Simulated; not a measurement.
Read the following structure.

```yaml
crystal:
  lattice:
    - [-2.51949, 0.00000, 0.00000]
    - [-1.25975, -2.18194, 0.00000]
    - [1.25975, 0.72731, 16.36682]
  atoms:
    - { symbol: C, position: [0.96678, 0.96678, 0.48420] }
    - { symbol: C, position: [0.93533, 0.93533, 0.38985] }
    - { symbol: C, position: [0.01989, 0.01989, 0.64354] }
    - { symbol: C, position: [0.88221, 0.88221, 0.23050] }
    - { symbol: C, position: [0.05136, 0.05136, 0.73795] }
    - { symbol: C, position: [0.72854, 0.72854, 0.76950] }
    - { symbol: C, position: [0.31069, 0.31069, 0.51593] }
    - { symbol: C, position: [0.59142, 0.59142, 0.35811] }
    - { symbol: C, position: [0.34265, 0.34265, 0.61182] }
    - { symbol: C, position: [0.55946, 0.55946, 0.26223] }
```

Q: Before looking at a picture, describe the arrangement of atoms.

A: The element is carbon. The cell holds ten atoms. The coordination, counted out to bonding distance, is C 3 to 4 (mean 3.8). The contacts within bonding distance build C layers parallel to (001).

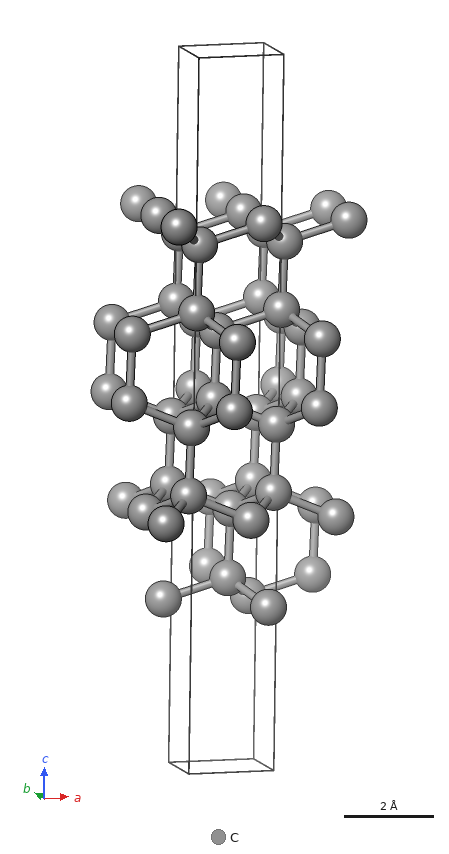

The crystal in a ball-and-stick representation, seen slightly off an axis. The parallelepiped is the simulation cell. The first bonded neighbours in the surrounding cells are also shown. Colours: carbon grey.

The cell started as an entry, possibly a prediction, of the Crystallography Open Database. The crystal was then opened or pressed together across a cut. The program was used for an electronic-structure calculation on it.

At this level of theory the cell isn't at rest (forces up to 4.7 eV/Å), so its distances can differ from those at equilibrium, the more so the softer the solid.

The PBE single point behind this (10 atoms in its input) took 17 s of wall time on 2 threads of Arm Neoverse V1, with a peak memory of 0.42 GiB. Launch command: `dft run input.yaml --threads 2 --pin off --max-ram 5120MiB --backend cpu --events-out ev --progress --plain --runs-dir out`. The host was shared with other jobs. The program was a development build.
